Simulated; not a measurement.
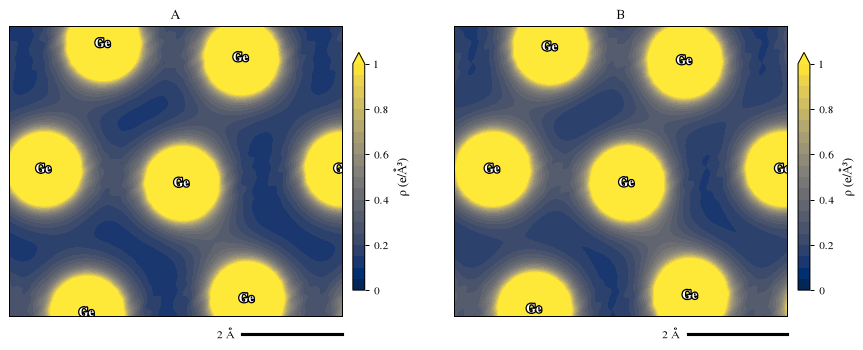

Ge. The valence electron density of two cells that differ in size, on the (011) plane of each (indices in the axes of the calculation cell), at one length scale and on one colour scale: A has 20.6 Å³ an atom and B 19.0.

Method: Kohn-Sham DFT of a periodic cell, PBE, built-in PAW.

Core electrons are frozen (PAW), and the valence fields are smoothed inside the atomic spheres.

The larger cell:

```yaml
crystal:
  lattice:
    - [0.00000, 2.94234, 5.21600]
    - [2.68209, 0.00000, 5.21600]
    - [2.68209, 2.94234, 0.00000]
  atoms:
    - { symbol: Ge, position: [0.72649, 0.27351, 0.72649] }
    - { symbol: Ge, position: [0.27351, 0.72649, 0.27351] }
    - { symbol: Ge, position: [0.21813, 0.21813, 0.78187] }
    - { symbol: Ge, position: [0.78187, 0.78187, 0.21813] }
```

The smaller cell: a = 5.834 Å, b = 5.714 Å, c = 3.879 Å, α = 72.06°, β = 68.71°, γ = 39.23°.

**What changes from the larger cell to the smaller?**

From the larger cell to the smaller, the shortest Ge–Ge contact goes from 2.67 to 2.60 Å, and the density at its midpoint from 0.35 to 0.38 e/Å³; the pressure goes from −3.4 to 1.4 GPa.

Run times: of two timed runs behind this (PBE single point; inputs of 4 atoms), the shorter took 12 s of wall time and the longer 13 s, on 2 threads of Intel Xeon at 2.5 GHz (Skylake/Cascade Lake). The hosts were shared, so the times are rough. The program was a development build.
